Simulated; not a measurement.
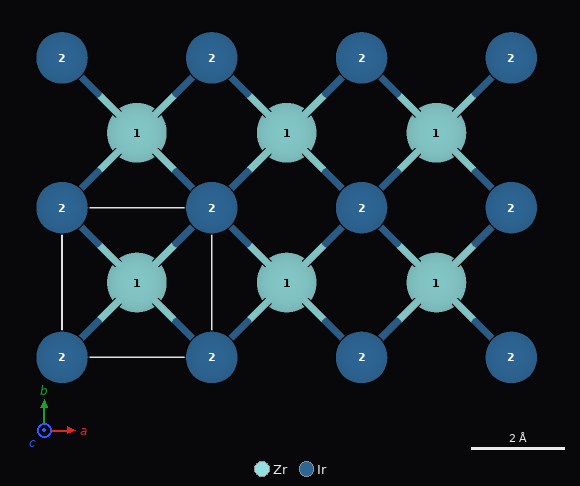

Crystalline ZrIr (a generated structure, set up in Pm-3m) (coarse preliminary run), before the relaxation. The picture is a ball-and-stick view of the cell of the calculation, repeated 3 × 2 × 1 with one cell outlined, seen along the c axis.

Case: Os → Ir on all its sites, cell and atoms relaxed.

These are results of an electronic-structure code, DFT PBEsol, scalar-relativistic, plane waves, PAW, not measurements.

Input file:
```yaml
crystal:
  lattice:
    - [3.2261549709, 0.0, 0.0]
    - [0.0, 3.2261549709, 0.0]
    - [0.0, 0.0, 3.2261549709]
  atoms:
    - { symbol: Zr, position: [0.5, 0.5, 0.5] }
    - { symbol: Ir, position: [0.0, 0.0, 0.0] }
basis:
  ecutwfc: 420
kpoints:
  mp_grid: { grid: [6, 6, 6] }
hamiltonian:
  xc: pbesol
scf:
  occupations: { method: gaussian, width: 0.1 }
output:
  forces: true
  stress: true
  eigenvalues: true
relax:
  adjacent_minimum: "off"
  f_tol: 0.05
  max_steps: 60
  cell: { stress_tol: 0.5 }
```

Launched with:
```bash
dft run input.yaml --threads 1 --pin off --max-ram 2560MiB --backend cpu --events-out ev --progress --plain --runs-dir out
```

What does the optimiser find from here?

Answer. No atom moves by more than 0.005 Å relative to the cell. Cell: a = b = c 3.226 → 3.274 Å (+1.5 %). Volume +4.5 %. Near-neighbour distances that change, for instance: Zr1–Zr1 3.226 → 3.274 Å, Zr1–Ir2 2.794 → 2.835 Å. The space group stays Pm-3m (No. 221). After 2 accepted moves (4 points after the start) the energy has fallen by 45.3 meV per cell of the calculation. All forces vanish by symmetry, so only the cell relaxes. Pressure: 10.15 GPa at the start and −0.13 GPa at the end. The line search rejected the trial step at point 1 of the run. At 1 point the geometry stayed and the basis and grid were re-selected for the new cell (energy shift of 0.4 meV per cell of the calculation at most each time).

History of the run:

```json
{"step": "0", "E − E(0), meV/atom": "0.00", "pressure, GPa": "10.15", "volume, Å³/atom": "16.789", "note": ""}
{"step": "1", "E − E(0), meV/atom": "77.25", "pressure, GPa": "-16.38", "volume, Å³/atom": "19.315", "note": "rejected"}
{"step": "2", "E − E(0), meV/atom": "-21.72", "pressure, GPa": "-1.63", "volume, Å³/atom": "17.673", "note": ""}
{"step": "3", "E − E(0), meV/atom": "-22.47", "pressure, GPa": "-0.13", "volume, Å³/atom": "17.545", "note": ""}
{"step": "4", "E − E(0), meV/atom": "-22.67", "pressure, GPa": "-0.13", "volume, Å³/atom": "17.545", "note": "same geometry, new basis"}
```

The end point in the same view:

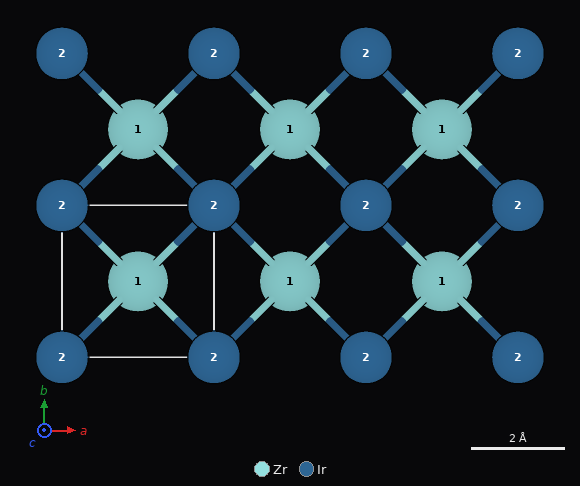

Run time: the PBEsol cell relaxation behind this (2 atoms in its input) took 5.3 s of wall time on one thread of Arm Neoverse V1, with a peak memory of 0.3 GiB. The host was shared, and the program was a development build.
